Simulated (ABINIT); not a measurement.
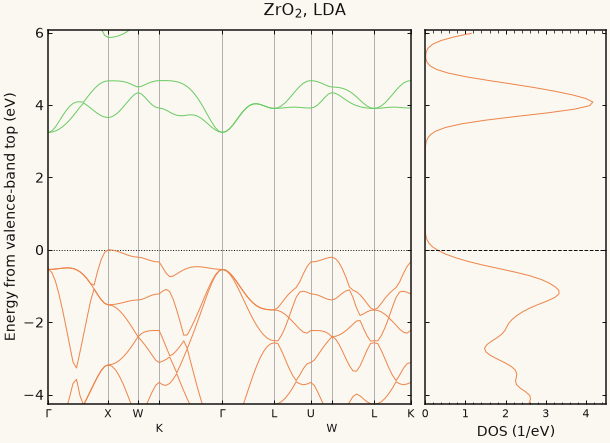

Band structure and density of states. Energies are counted from the top of the valence band. The path runs straight from each named point to the next. The DOS curve is built from the levels of the k mesh with Gaussians 0.55 eV wide, which also blur the band edges; ripples of that width can come from the mesh.

System: fluorite-type ZrO2, space group Fm-3m, 3 atoms in the primitive cell; cubic a = 5.090 Å.

Method: LDA, JTH PAW LDA v2.0, no spin polarisation, no spin-orbit coupling, 9×9×9 k mesh, 626 eV cutoff, Fermi-Dirac smearing of 0.05 eV (ABINIT 10.8.3 (patched build)).

Question: What does the band structure say about the gap?

Answer: The material is gapped. The gap along this path is 3.24 eV and indirect, from the valence-band top at X to the conduction-band bottom at Γ; the smallest direct gap is 3.65 eV, at X.

Question: How much do the top valence band and the lowest conduction band disperse along the path?

Answer: The top valence band spans 1.7 eV and the lowest conduction band 1.1 eV.

LDA, GGA and most meta-GGA functionals understate gaps. The cell is at −10 GPa in this functional. The usual form of ZrO2 is monoclinic (baddeleyite).

The LDA band structure behind this (3 atoms in its input) took 48 s on one thread of Arm Neoverse V2. The command was `abinit run.abi > log 2>&1`. The host was shared with other jobs.
